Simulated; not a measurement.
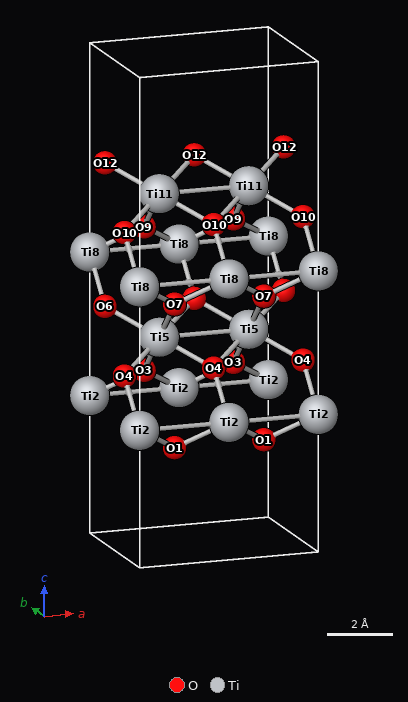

The starting structure (ball-and-stick view of the 2 × 1 repeat of the cell, with the vacuum cut short, seen slightly off an axis; atoms are numbered from 1 in the order of the input). An atom can appear more than once, as a periodic image. Near neighbours in the periodic cell (some may lie outside the picture): O has 2 Ti at 1.94 Å; Ti has 5 O at 1.94 to 1.98 Å and 2 Ti at 2.94 Å; O has 3 Ti at 1.94 to 1.98 Å; Ti has 6 O at 1.94 to 1.98 Å and 2 Ti at 2.94 Å.

# Run report: TiO2, geometry relaxation (part 1 of 3)

TiO2 (slab, 12 atoms in the cell), computed with DFT PBEsol, scalar-relativistic, plane waves, PAW, no spin polarisation.

The structure derives from an entry of the Crystallography Open Database. The input holds or restrains some coordinates. It belongs to a series of runs on one base structure; here: clean slab, lower half held. Figures and captions count atoms from 1; the log counts them from 0 in places.

Input file:
```yaml
crystal:
  lattice:
    - [2.9389939955, 0.0, 0.0]
    - [0.0, 4.5912476256, 0.0]
    - [0.0, 0.0, 25.6826117518]
  atoms:
    - { symbol: O, position: [0.5, 0.195561257, 0.3309632245] }
    - { symbol: Ti, position: [0.0, 0.0, 0.3659234601] }
    - { symbol: O, position: [0.5, 0.804438743, 0.4008836957] }
    - { symbol: O, position: [0.0, 0.304438743, 0.4203475845] }
    - { symbol: Ti, position: [0.5, 0.5, 0.45530782] }
    - { symbol: O, position: [0.0, 0.695561257, 0.4902680556] }
    - { symbol: O, position: [0.5, 0.195561257, 0.5097319444] }
    - { symbol: Ti, position: [0.0, 0.0, 0.54469218] }
    - { symbol: O, position: [0.5, 0.804438743, 0.5796524155] }
    - { symbol: O, position: [0.0, 0.304438743, 0.5991163043] }
    - { symbol: Ti, position: [0.5, 0.5, 0.6340765399] }
    - { symbol: O, position: [0.0, 0.695561257, 0.6690367755] }
basis:
  ecutwfc: 420
kpoints:
  mp_grid: { grid: [9, 6, 1] }
hamiltonian:
  xc: pbesol
scf:
  occupations: { method: gaussian, width: 0.05 }
output:
  forces: true
  eigenvalues: true
  write_density: true
  write_potential: true
  elf: true
  volumetric_format: npy
relax:
  adjacent_minimum: "off"
  f_tol: 0.03
  max_steps: 70
  constraints: [{ sites: [0, 1, 2, 3, 4, 5] }]
efield:
  axis: 3
  dipole_correction: true
  ramp_width: 0.04
```

Launch command:
```bash
dft run input.yaml --threads 2 --pin off --max-ram 5120MiB --backend cpu --events-out ev --progress --plain --runs-dir out
```

The program's output:
```
Engine: dft, aarch64-unknown-linux-gnu
Pseudopotentials: kind: paw
Pseudopotential: O, paw, valence charge 6, recommended cutoff 420 eV (normal), O.paw
Pseudopotential: Ti, paw, valence charge 12, recommended cutoff 420 eV (normal), Ti.paw
Functional definition: PBEsol
  exchange = pbesol_x
  correlation = pbesol_c
Crystal: 12 atoms, lattice volume = 346.552 Å³
Basis set: ecut = 420 eV, 6743 PW (Γ), exchange–correlation on 40×64×360 points (8 copies of the dense FFT grid, shifted against one another)
Bands: 60, of which v1, the nominal top of the filled ones, is band 48 counted from 1 (47 counted from 0)
Symmetry: 2 space group operations
k-points: 20 of 54 (time reversal used)
Non-local potential: O, projectors of the file, l = 0: 2, l = 1: 2, l = 2: 1
Non-local potential: Ti, projectors of the file, l = 0: 3, l = 1: 2, l = 2: 3, l = 3: 1
PAW form: soft (Blöchl's): semilocal exchange-correlation on the pseudo side does not see the compensation charge
PAW frozen core: O, regenerated for the run's functional, and the local potential with it (the file was generated under x = pbe(κ = 0.804, μ = 0.2195149727645171), c = pbe(β = 0.06672455060314922))
PAW frozen core: Ti, regenerated for the run's functional, and the local potential with it (the file was generated under x = pbe(κ = 0.804, μ = 0.2195149727645171), c = pbe(β = 0.06672455060314922))
PAW one-centre angular grid: O, 110 points (default); XC on 64 Gauss nodes
PAW one-centre angular grid: Ti, 590 points (default); XC on 64 Gauss nodes
Initial density: superposition of atomic densities (neutral atoms: chi_scale 0, normalization atom), corrected by the library's trained network
Initial wavefunctions: pseudopotential atomic-orbital guess
Functional: x = pbesol(κ = 0.804, μ = 0.12345679012345678), c = pbesol(β = 0.046)
SCF iter   1: F=—  HF=-14396.539895 eV  |F-HF|=—  |Δ(HF+E_count)|=         —  Δρ=1.10e-2  dr2=3.60e-1  ethr=1.77e-3  p=-0.000 e·Å  D=-9.57e-15 V/Å  ΔV_dip=0.00 eV  dr2_dipole=1.65e-8  V_vac-E_F(+/−)=6.33/6.33 eV  ⟨swp⟩=7.5  Hψ=5281  notcnv=0
efield: sawtooth ramp at fractional position 0.9800 (placed from the atoms, in the widest stretch of the axis that holds none; the zero of the levels goes with the place), width 0.0400; the density the first Hamiltonian is built on has a dipole p = -0.000 e·Å; the dipole correction subtracts the counter field D = -9.57e-15 V/Å, which shifts the + side's vacuum level by +0.00 eV against the − side's; the planar-averaged density in the ramp window peaks in size at 1.2e-6 e/Å³
preconditioner: auto → Resta (q_TF=auto, 2.203 Å⁻¹)  ε∞=4.1  [insulator: Δε(μ)=2.144 eV  Ē_g=9.108 eV  σ=0.050 eV  W_gap=1.00  n_scr=58 (ndim 8)  ℏωp=16.0 eV  f_vac=0.599  D(μ)=0.00/eV (n_scr^D=0)  ε∞_Penn≈4.1  vacuum switching on, ρ_ref=6.0e-3 e/Å³]
SCF iter   2: F=—  HF=-14396.513128 eV  |F-HF|=—  |Δ(HF+E_count)|=   2.68e-2  Δρ=8.68e-3  dr2=2.70e-1  ethr=3.75e-4  p=-0.000 e·Å  D=-1.90e-5 V/Å  ΔV_dip=0.00 eV  dr2_dipole=8.39e-9  V_vac-E_F(+/−)=6.40/6.40 eV  ⟨swp⟩=2.0  Hψ=2150  notcnv=0  defer=109
SCF iter   3: F=—  HF=-14396.471400 eV  |F-HF|=—  |Δ(HF+E_count)|=   4.17e-2  Δρ=2.07e-3  dr2=1.28e-2  ethr=2.81e-4  p=-0.000 e·Å  D=-1.12e-5 V/Å  ΔV_dip=0.00 eV  dr2_dipole=2.94e-9  V_vac-E_F(+/−)=6.45/6.44 eV  ⟨swp⟩=2.0  Hψ=1701  notcnv=0  defer=109
SCF iter   4: F=—  HF=-14396.470619 eV  |F-HF|=—  |Δ(HF+E_count)|=   7.80e-4  Δρ=1.26e-3  dr2=5.66e-3  ethr=1.33e-5  p=-0.000 e·Å  D=-1.74e-7 V/Å  ΔV_dip=0.00 eV  dr2_dipole=6.09e-10  V_vac-E_F(+/−)=6.47/6.47 eV  ⟨swp⟩=3.2  Hψ=2512  notcnv=0  defer=109
SCF iter   5: F=—  HF=-14396.470199 eV  |F-HF|=—  |Δ(HF+E_count)|=   4.20e-4  Δρ=3.77e-4  dr2=3.89e-4  ethr=5.90e-6  p=-0.000 e·Å  D=-9.07e-7 V/Å  ΔV_dip=0.00 eV  dr2_dipole=7.01e-11  V_vac-E_F(+/−)=6.48/6.48 eV  ⟨swp⟩=2.0  Hψ=1622  notcnv=0  defer=109
SCF iter   6: F=—  HF=-14396.470415 eV  |F-HF|=—  |Δ(HF+E_count)|=   2.16e-4  Δρ=8.22e-5  dr2=3.18e-5  ethr=4.05e-7  p=-0.000 e·Å  D=-5.96e-6 V/Å  ΔV_dip=0.00 eV  dr2_dipole=1.75e-9  V_vac-E_F(+/−)=6.48/6.47 eV  ⟨swp⟩=2.5  Hψ=1923  notcnv=0  defer=109
SCF iter   7: F=-14396.470429 eV  HF=-14396.470429 eV  |F-HF|=2.67e-7  |Δ(HF+E_count)|=   1.40e-5  Δρ=4.31e-5  dr2=7.81e-6  ethr=2.34e-8  p=0.000 e·Å  D=1.02e-6 V/Å  ΔV_dip=-0.00 eV  dr2_dipole=1.73e-10  V_vac-E_F(+/−)=6.47/6.47 eV  ⟨swp⟩=19.2  Hψ=12895  notcnv=0
SCF 1 converged in 7 iterations: F = -14396.470429 eV  dr2 = 7.81e-6
  greatest PAW one-centre occupation: 0.999 electrons in one spin orbital (limit 2), on the Ti atom at site 4 (counted from 0), in its partial waves of l = 0
relax step   1: F+E_penalty+E_count = -14396.47042925 eV  Δ(F+E_penalty+E_count) = +0.000e0 eV  max|allowed force component| = 3.837e0 eV/Å  Δτ_max = 0.0000 Å  (7 SCF iters, dr2 threshold 2.25e-5 eV, accepted)
Initial density: handed on by an earlier stage of this run
Initial wavefunctions: those handed on with the density
iter 1 solved again at ethr=1.91e-4 eV; its pass at ethr=3.10e-3 eV (dr2=1.83e-1 eV) is discarded
SCF iter   1: F=—  HF=-14396.934399 eV  |F-HF|=—  |Δ(HF+E_count)|=         —  Δρ=6.34e-3  dr2=1.86e-1  ethr=1.91e-4  p=0.000 e·Å  D=1.67e-6 V/Å  ΔV_dip=-0.00 eV  dr2_dipole=9.09e-3  V_vac-E_F(+/−)=6.47/6.47 eV  ⟨swp⟩=1.5  Hψ=3768  notcnv=0  defer=104
efield: sawtooth ramp at fractional position 0.9800 (handed on by an earlier solve), width 0.0400; the density the first Hamiltonian is built on has a dipole p = 0.000 e·Å; the dipole correction subtracts the counter field D = 1.67e-6 V/Å, which shifts the + side's vacuum level by -0.00 eV against the − side's; the planar-averaged density in the ramp window peaks in size at 2.3e-6 e/Å³
preconditioner: auto → Resta (q_TF=auto, 2.203 Å⁻¹)  ε∞=4.0  [insulator: Δε(μ)=2.297 eV  Ē_g=9.277 eV  σ=0.050 eV  W_gap=1.00  n_scr=58 (ndim 8)  ℏωp=16.0 eV  f_vac=0.600  D(μ)=0.00/eV (n_scr^D=0)  ε∞_Penn≈4.0  vacuum switching on, ρ_ref=6.2e-3 e/Å³]
SCF iter   2: F=—  HF=-14396.884841 eV  |F-HF|=—  |Δ(HF+E_count)|=   4.96e-2  Δρ=3.40e-3  dr2=5.14e-2  ethr=1.91e-4  p=-0.026 e·Å  D=-1.36e-2 V/Å  ΔV_dip=0.35 eV  dr2_dipole=1.82e-4  V_vac-E_F(+/−)=6.77/6.42 eV  ⟨swp⟩=3.1  Hψ=1881  notcnv=0  defer=104
SCF iter   3: F=—  HF=-14396.876367 eV  |F-HF|=—  |Δ(HF+E_count)|=   8.47e-3  Δρ=3.30e-3  dr2=4.48e-2  ethr=5.35e-5  p=-0.021 e·Å  D=-1.10e-2 V/Å  ΔV_dip=0.28 eV  dr2_dipole=1.22e-3  V_vac-E_F(+/−)=6.72/6.44 eV  ⟨swp⟩=2.0  Hψ=1994  notcnv=0  defer=110
SCF iter   4: F=—  HF=-14396.869934 eV  |F-HF|=—  |Δ(HF+E_count)|=   6.43e-3  Δρ=1.01e-3  dr2=4.25e-3  ethr=4.67e-5  p=-0.027 e·Å  D=-1.43e-2 V/Å  ΔV_dip=0.37 eV  dr2_dipole=2.18e-6  V_vac-E_F(+/−)=6.80/6.43 eV  ⟨swp⟩=2.0  Hψ=1764  notcnv=0  defer=110
SCF iter   5: F=—  HF=-14396.869568 eV  |F-HF|=—  |Δ(HF+E_count)|=   3.66e-4  Δρ=3.01e-4  dr2=2.50e-4  ethr=4.43e-6  p=-0.029 e·Å  D=-1.50e-2 V/Å  ΔV_dip=0.38 eV  dr2_dipole=5.55e-7  V_vac-E_F(+/−)=6.82/6.44 eV  ⟨swp⟩=2.1  Hψ=1711  notcnv=0  defer=110
SCF iter   6: F=—  HF=-14396.869763 eV  |F-HF|=—  |Δ(HF+E_count)|=   1.95e-4  Δρ=1.41e-4  dr2=7.46e-5  ethr=2.60e-7  p=-0.029 e·Å  D=-1.54e-2 V/Å  ΔV_dip=0.39 eV  dr2_dipole=7.38e-8  V_vac-E_F(+/−)=6.83/6.43 eV  ⟨swp⟩=2.3  Hψ=1764  notcnv=0  defer=110
SCF iter   7: F=-14396.869778 eV  HF=-14396.869778 eV  |F-HF|=5.09e-8  |Δ(HF+E_count)|=   1.45e-5  Δρ=5.65e-5  dr2=9.34e-6  ethr=7.77e-8  p=-0.030 e·Å  D=-1.54e-2 V/Å  ΔV_dip=0.40 eV  dr2_dipole=2.87e-8  V_vac-E_F(+/−)=6.83/6.43 eV  ⟨swp⟩=22.2  Hψ=13205  notcnv=0
SCF 2 converged in 7 iterations: F = -14396.869778 eV  dr2 = 9.34e-6
  greatest PAW one-centre occupation: 0.999 electrons in one spin orbital (limit 2), on the Ti atom at site 7 (counted from 0), in its partial waves of l = 0
relax step   2: F+E_penalty+E_count = -14396.86977766 eV  Δ(F+E_penalty+E_count) = -3.993e-1 eV  max|allowed force component| = 2.349e0 eV/Å  Δτ_max = 0.1698 Å  (7 SCF iters, dr2 threshold 1.00e-4 eV, accepted)
iter 1 solved again at ethr=2.88e-4 eV; its pass at ethr=3.10e-3 eV (dr2=2.77e-1 eV) is discarded
SCF iter   1: F=—  HF=-14397.147966 eV  |F-HF|=—  |Δ(HF+E_count)|=         —  Δρ=9.79e-3  dr2=2.79e-1  ethr=2.88e-4  p=-0.030 e·Å  D=-1.54e-2 V/Å  ΔV_dip=0.40 eV  dr2_dipole=2.40e-3  V_vac-E_F(+/−)=6.78/6.39 eV  ⟨swp⟩=1.4  Hψ=4071  notcnv=0  defer=114
efield: sawtooth ramp at fractional position 0.9800 (handed on by an earlier solve), width 0.0400; the density the first Hamiltonian is built on has a dipole p = -0.030 e·Å; the dipole correction subtracts the counter field D = -1.54e-2 V/Å, which shifts the + side's vacuum level by +0.40 eV against the − side's; the planar-averaged density in the ramp window peaks in size at 3.5e-7 e/Å³
preconditioner: auto → Resta (q_TF=auto, 2.203 Å⁻¹)  ε∞=3.9  [insulator: Δε(μ)=2.298 eV  Ē_g=9.321 eV  σ=0.050 eV  W_gap=1.00  n_scr=58 (ndim 8)  ℏωp=16.0 eV  f_vac=0.597  D(μ)=0.00/eV (n_scr^D=0)  ε∞_Penn≈3.9  vacuum switching on, ρ_ref=6.3e-3 e/Å³]
SCF iter   2: F=—  HF=-14397.064084 eV  |F-HF|=—  |Δ(HF+E_count)|=   8.39e-2  Δρ=4.79e-3  dr2=7.03e-2  ethr=2.88e-4  p=-0.014 e·Å  D=-7.10e-3 V/Å  ΔV_dip=0.18 eV  dr2_dipole=3.13e-4  V_vac-E_F(+/−)=6.58/6.40 eV  ⟨swp⟩=3.0  Hψ=2017  notcnv=0  defer=114
SCF iter   3: F=—  HF=-14397.056570 eV  |F-HF|=—  |Δ(HF+E_count)|=   7.51e-3  Δρ=4.51e-3  dr2=7.65e-2  ethr=7.32e-5  p=-0.003 e·Å  D=-1.48e-3 V/Å  ΔV_dip=0.04 eV  dr2_dipole=5.40e-5  V_vac-E_F(+/−)=6.43/6.39 eV  ⟨swp⟩=2.0  Hψ=2071  notcnv=0  defer=116
SCF iter   4: F=—  HF=-14397.044832 eV  |F-HF|=—  |Δ(HF+E_count)|=   1.17e-2  Δρ=1.15e-3  dr2=5.06e-3  ethr=7.32e-5  p=-0.001 e·Å  D=-4.03e-4 V/Å  ΔV_dip=0.01 eV  dr2_dipole=2.33e-4  V_vac-E_F(+/−)=6.41/6.40 eV  ⟨swp⟩=2.7  Hψ=1813  notcnv=0  defer=116
SCF iter   5: F=—  HF=-14397.044446 eV  |F-HF|=—  |Δ(HF+E_count)|=   3.86e-4  Δρ=6.05e-4  dr2=1.28e-3  ethr=5.27e-6  p=0.004 e·Å  D=2.13e-3 V/Å  ΔV_dip=-0.05 eV  dr2_dipole=3.01e-5  V_vac-E_F(+/−)=6.35/6.41 eV  ⟨swp⟩=2.2  Hψ=1790  notcnv=0  defer=116
SCF iter   6: F=—  HF=-14397.044387 eV  |F-HF|=—  |Δ(HF+E_count)|=   5.89e-5  Δρ=1.87e-4  dr2=1.23e-4  ethr=1.33e-6  p=0.004 e·Å  D=2.12e-3 V/Å  ΔV_dip=-0.05 eV  dr2_dipole=2.43e-8  V_vac-E_F(+/−)=6.35/6.40 eV  ⟨swp⟩=2.1  Hψ=1697  notcnv=0  defer=114
SCF iter   7: F=—  HF=-14397.044412 eV  |F-HF|=—  |Δ(HF+E_count)|=   2.51e-5  Δρ=1.16e-4  dr2=5.43e-5  ethr=1.04e-7  p=0.004 e·Å  D=2.28e-3 V/Å  ΔV_dip=-0.06 eV  dr2_dipole=2.94e-8  V_vac-E_F(+/−)=6.35/6.40 eV  ⟨swp⟩=20.2  Hψ=12236  notcnv=0
SCF iter   8: F=-14397.044417 eV  HF=-14397.044419 eV  |F-HF|=2.17e-6  |Δ(HF+E_count)|=   6.74e-6  Δρ=5.33e-5  dr2=1.06e-5  ethr=5.65e-8  p=0.005 e·Å  D=2.38e-3 V/Å  ΔV_dip=-0.06 eV  dr2_dipole=2.18e-7  V_vac-E_F(+/−)=6.34/6.40 eV  ⟨swp⟩=15.0  Hψ=11544  notcnv=0
SCF 3 converged in 8 iterations: F = -14397.044417 eV  dr2 = 1.06e-5
relax step   3: F+E_penalty+E_count = -14397.04441667 eV  Δ(F+E_penalty+E_count) = -1.746e-1 eV  max|allowed force component| = 7.103e-1 eV/Å  Δτ_max = 0.1184 Å  (8 SCF iters, dr2 threshold 1.00e-4 eV, accepted)
iter 1 solved again at ethr=3.46e-4 eV; its pass at ethr=3.10e-3 eV (dr2=3.32e-1 eV) is discarded
SCF iter   1: F=—  HF=-14397.219760 eV  |F-HF|=—  |Δ(HF+E_count)|=         —  Δρ=1.03e-2  dr2=3.33e-1  ethr=3.46e-4  p=0.005 e·Å  D=2.38e-3 V/Å  ΔV_dip=-0.06 eV  dr2_dipole=3.66e-3  V_vac-E_F(+/−)=6.39/6.46 eV  ⟨swp⟩=1.1  Hψ=4709  notcnv=0  defer=86
efield: sawtooth ramp at fractional position 0.9800 (handed on by an earlier solve), width 0.0400; the density the first Hamiltonian is built on has a dipole p = 0.005 e·Å; the dipole correction subtracts the counter field D = 2.38e-3 V/Å, which shifts the + side's vacuum level by -0.06 eV against the − side's; the planar-averaged density in the ramp window peaks in size at 2.3e-6 e/Å³
preconditioner: auto → Resta (q_TF=auto, 2.203 Å⁻¹)  ε∞=3.9  [insulator: Δε(μ)=2.352 eV  Ē_g=9.435 eV  σ=0.050 eV  W_gap=1.00  n_scr=58 (ndim 8)  ℏωp=16.0 eV  f_vac=0.605  D(μ)=0.00/eV (n_scr^D=0)  ε∞_Penn≈3.9  vacuum switching on, ρ_ref=6.5e-3 e/Å³]
SCF iter   2: F=—  HF=-14397.136795 eV  |F-HF|=—  |Δ(HF+E_count)|=   8.30e-2  Δρ=5.47e-3  dr2=8.36e-2  ethr=3.46e-4  p=-0.013 e·Å  D=-6.83e-3 V/Å  ΔV_dip=0.18 eV  dr2_dipole=1.68e-5  V_vac-E_F(+/−)=6.59/6.42 eV  ⟨swp⟩=3.2  Hψ=2255  notcnv=0  defer=96
SCF iter   3: F=—  HF=-14397.125332 eV  |F-HF|=—  |Δ(HF+E_count)|=   1.15e-2  Δρ=3.99e-3  dr2=5.85e-2  ethr=8.71e-5  p=-0.017 e·Å  D=-8.93e-3 V/Å  ΔV_dip=0.23 eV  dr2_dipole=1.80e-5  V_vac-E_F(+/−)=6.64/6.42 eV  ⟨swp⟩=2.3  Hψ=2054  notcnv=0  defer=103
SCF iter   4: F=—  HF=-14397.116375 eV  |F-HF|=—  |Δ(HF+E_count)|=   8.96e-3  Δρ=1.13e-3  dr2=4.33e-3  ethr=6.09e-5  p=-0.018 e·Å  D=-9.60e-3 V/Å  ΔV_dip=0.25 eV  dr2_dipole=2.56e-4  V_vac-E_F(+/−)=6.67/6.42 eV  ⟨swp⟩=2.1  Hψ=1786  notcnv=0  defer=106
SCF iter   5: F=—  HF=-14397.115977 eV  |F-HF|=—  |Δ(HF+E_count)|=   3.98e-4  Δρ=5.45e-4  dr2=9.65e-4  ethr=4.51e-6  p=-0.023 e·Å  D=-1.22e-2 V/Å  ΔV_dip=0.31 eV  dr2_dipole=1.08e-5  V_vac-E_F(+/−)=6.73/6.42 eV  ⟨swp⟩=2.5  Hψ=1779  notcnv=0  defer=108
SCF iter   6: F=—  HF=-14397.116012 eV  |F-HF|=—  |Δ(HF+E_count)|=   3.50e-5  Δρ=2.42e-4  dr2=2.07e-4  ethr=1.01e-6  p=-0.024 e·Å  D=-1.24e-2 V/Å  ΔV_dip=0.32 eV  dr2_dipole=9.72e-7  V_vac-E_F(+/−)=6.74/6.42 eV  ⟨swp⟩=2.0  Hψ=1674  notcnv=0  defer=108
SCF iter   7: F=-14397.116034 eV  HF=-14397.116024 eV  |F-HF|=1.00e-5  |Δ(HF+E_count)|=   1.20e-5  Δρ=7.87e-5  dr2=2.56e-5  ethr=4.81e-8  p=-0.024 e·Å  D=-1.26e-2 V/Å  ΔV_dip=0.32 eV  dr2_dipole=1.84e-7  V_vac-E_F(+/−)=6.74/6.42 eV  ⟨swp⟩=19.9  Hψ=12419  notcnv=0
SCF 4 converged in 7 iterations: F = -14397.116034 eV  dr2 = 2.56e-5
relax step   4: F+E_penalty+E_count = -14397.11603414 eV  Δ(F+E_penalty+E_count) = -7.162e-2 eV  max|allowed force component| = 6.782e-1 eV/Å  Δτ_max = 0.1800 Å  (7 SCF iters, dr2 threshold 4.61e-5 eV, accepted)
```

A run of the PBEsol relaxation behind this (12 atoms in its input) took 3 min on 2 threads of Arm Neoverse V2, with a peak memory of 0.72 GiB. The host was shared, so the time is rough. The program was a development build.
